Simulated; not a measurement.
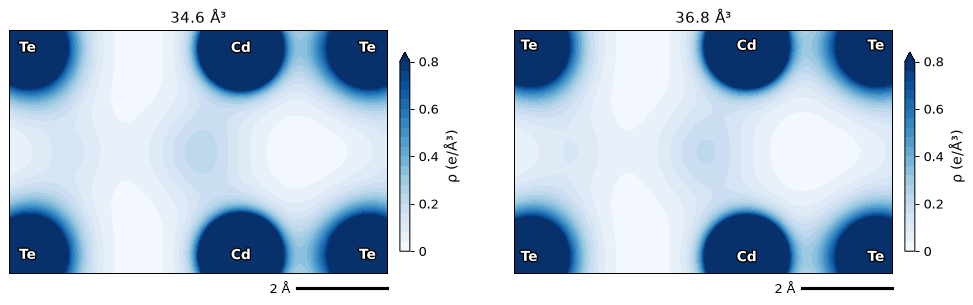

CdTe. The valence electron density of cells scaled evenly to different volumes (given per atom above each panel), on the (11̄0) plane of each (indices in the axes of the cell below), at one length scale and on one colour scale.

A structure from a database of computed crystals, not necessarily the ambient phase.

Level of theory: Kohn-Sham DFT of a periodic cell, PBEsol, built-in PAW.

The density is the valence pseudo-density of a PAW calculation; it isn't the true density close to the nuclei.

The largest cell:

```
CELL_PARAMETERS angstrom
4.69424 0.00000 0.00000
-2.34712 4.06533 0.00000
0.00000 0.00000 7.70248
ATOMIC_POSITIONS crystal
Te 0.66667 0.33333 0.87464
Te 0.33333 0.66667 0.37464
Cd 0.66667 0.33333 0.50036
Cd 0.33333 0.66667 0.00036
```

| volume (Å³/atom) | Cd–Te contact in the plane (Å) | ρ at its midpoint (e/Å³) | pressure (GPa) | gap on the mesh (eV) | 
| --- | --- | --- | --- | --- |
| 34.63 | 2.826 | 0.342 | −0.5 | 0.65 | 
| 36.04 | 2.864 | ? | ? | ? | 
| 36.75 | 2.883 | 0.315 | −2.5 | 0.47 | 

Estimate the missing row, and compare with the calculation.

Answer. Over the known rows ln ρ falls by 1.44 per Å of Cd–Te distance (the line through the two), which gives 0.324 e/Å³ at 2.864 Å; the calculation gives 0.323 e/Å³. For the pressure, a straight line in volume between the neighbouring rows gives −1.8 GPa; the calculation gives −1.9. For the gap on the mesh, a straight line in volume between the neighbouring rows gives 0.53 eV; the calculation gives 0.53.

Timing: 3 timed runs behind this (PBEsol single point; inputs of 4 atoms) needed 13 to 16 s of wall time each, on one thread of Intel Xeon at 2.3 GHz. Launch command: `dft run input.yaml --threads 1 --pin off --max-ram 3584MiB --backend cpu --events-out ev --progress --plain --runs-dir out`. The hosts were shared, so the times are rough. The program was a development build.
